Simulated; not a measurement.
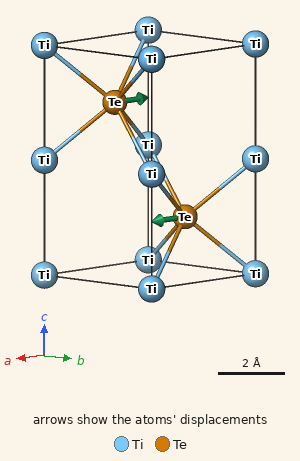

One vibrational mode of crystalline TiTe at the zone centre. Displacements are drawn as green arrows; their common scale and sign are arbitrary. A ball-and-stick model of the cell of the calculation, seen from a free direction.

Method: DFT PBE, scalar-relativistic, plane waves, PAW.

Input
```yaml
crystal:
  lattice:
    - [3.7154636357, 0.0, 0.0]
    - [-1.8577318179, 3.2176858954, 0.0]
    - [0.0, 0.0, 7.2129276898]
  atoms:
    - { symbol: Ti, position: [0.0, 0.0, 0.0] }
    - { symbol: Ti, position: [0.0, 0.0, 0.5] }
    - { symbol: Te, position: [0.3333333333, 0.6666666667, 0.25] }
    - { symbol: Te, position: [0.6666666667, 0.3333333333, 0.75] }
basis:
  ecutwfc: 420
kpoints:
  mp_grid: { grid: [12, 12, 6] }
hamiltonian:
  xc: pbe
scf:
  occupations: { method: fermi_dirac, width: 0.15 }
output:
  eigenvalues: true
phonons:
  method: dfpt
  eigenvectors: true
  qmesh: [2, 2, 1]
  temperatures: { t_max: 1000, t_step: 100 }
  qpath:
    path:
      - [[0.0, 0.0, 0.0], [0.5, 0.0, 0.0], [0.33333333, 0.33333333, 0.0], [0.0, 0.0, 0.0], [0.0, 0.0, 0.5], [0.5, 0.0, 0.5], [0.33333333, 0.33333333, 0.5], [0.0, 0.0, 0.5]]
      - [[0.5, 0.0, 0.5], [0.5, 0.0, 0.0]]
      - [[0.33333333, 0.33333333, 0.5], [0.33333333, 0.33333333, 0.0]]
    npoints: 8
```

Launched with:
```bash
dft run input.yaml --threads 1 --pin off --max-ram 2560MiB --backend cpu --events-out ev --progress --plain --runs-dir out
```

The frequencies depend somewhat on the k-mesh and the smearing.

### Give the symmetry, activity and frequency of this mode.

This is the E₂g mode (doubly degenerate; one member of the set is drawn) at 123 cm⁻¹, the lowest optical level, Raman-active by symmetry. The Ti atoms stay at rest; atoms of one kind move against one another, with no net shift of their sublattice.

Timing: the PBE phonon run behind this needed 10 min on one thread of Intel Xeon at 2.7 GHz, with a peak memory of 1.8 GiB. The host was shared, and the program was a development build.
